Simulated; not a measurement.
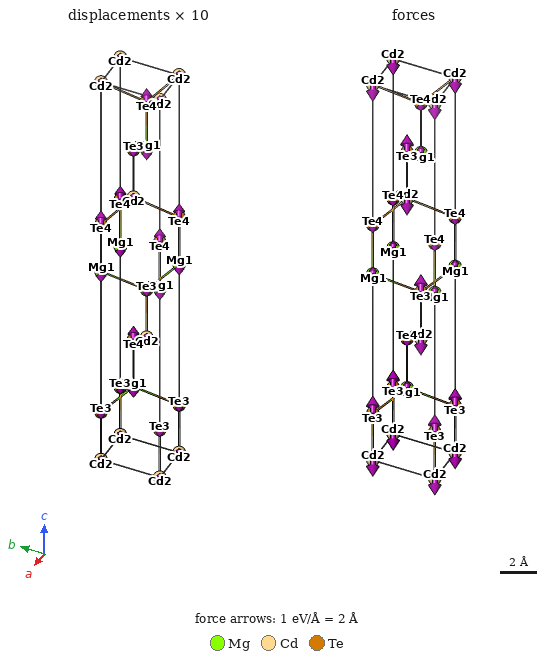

Left: a symmetric starting cell of MgCdTe$_{2}$, with purple arrows for the displacements applied to it (without the part that the change of the cell carries along). Right: the displaced structure with the computed forces. Besides, the cell is strained by −0.6 % along c and +5.4 % across it (volume +10.3 %). The picture is a ball-and-stick view of the conventional cell (3 times the calculation's cell), seen from a free direction. Lengths and directions refer to the drawn axes.

Level of theory: DFT PBEsol, scalar-relativistic, plane waves, PAW. (plane-wave cutoff 420 eV; k-point mesh 9 × 9 × 9; occupations gaussian; smearing width 0.02 eV; no spin polarisation)

Describe the distortion and the response.

Atoms are displaced by up to 0.08 Å (root mean square over those that move 0.06 Å) relative to the cell: Cd2 0.03 Å along +c, Mg1 0.07 Å along −c, Te4 0.08 Å along +c. No relaxation follows. The starting cell wasn't computed here and needn't be at equilibrium, so the pressure needn't be due to the change alone. Among the bonded contacts that change: Mg–Te 2.805 → 2.932 to 2.938 Å, Cd–Te 2.837 → 2.751 to 2.951 Å. The space group stays R3m (No. 160). The pressure is −3.3 GPa (not all of it need come from the change, since the unchanged cell can be under pressure at this level too). The principal stresses (compression positive) are −1.5 GPa along c and −4.3 GPa across it. The largest force is 0.54 eV/Å, on Te3, along +c. The forces mostly point back along the displacements (cosine −0.75).

The PBEsol single point behind this (4 atoms in its input) needed 31 s of wall time on one thread (processor not recorded). The program was a development build.
